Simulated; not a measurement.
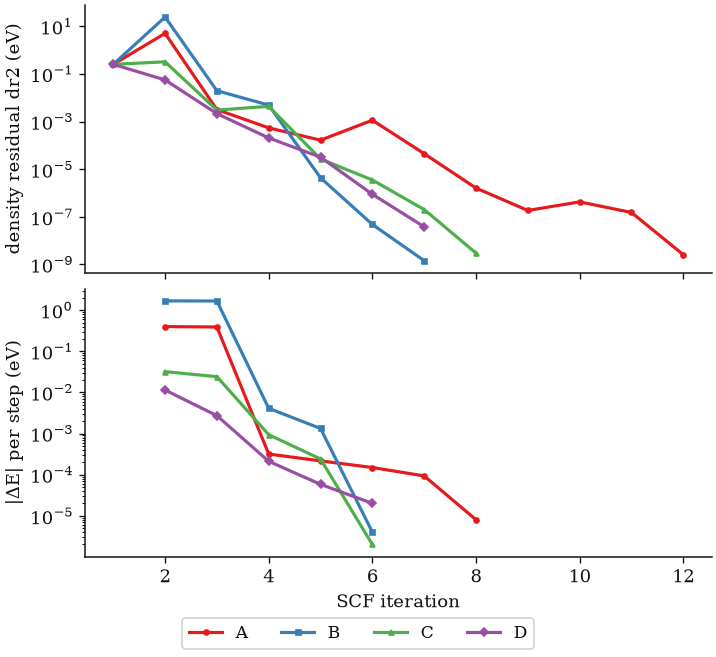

The same cell was run with different SCF settings; each curve is one run.
- system: VRu (Pm-3m, 2 atoms in the cell)
- method: DFT, r2SCAN, PAW, plane waves, scalar-relativistic; cutoff 500 eV, 8×8×8 k-mesh, Fermi–Dirac smearing of 0.1 eV, no spin polarisation
All start from atomic densities corrected by a trained network.

A: Broyden, beta 0.5, history 2, no preconditioner
B: Broyden, beta 0.9, history 8, no preconditioner
C: default SCF settings
D: Broyden, beta 0.5, preconditioner ldos

How did each run end?

Run B converged in 7 iterations. Run D converged in 7 iterations. Run C converged in 8 iterations. Run A converged in 12 iterations.

The converged runs agree in energy within 1 meV per atom.

Cost: 4 timed runs behind this (inputs of 2 atoms) needed 3.7 to 4.4 s of wall time each, on 2 threads of Intel Xeon at 2.5 GHz (Skylake/Cascade Lake). The hosts were shared, so the times are rough. The program was a development build.
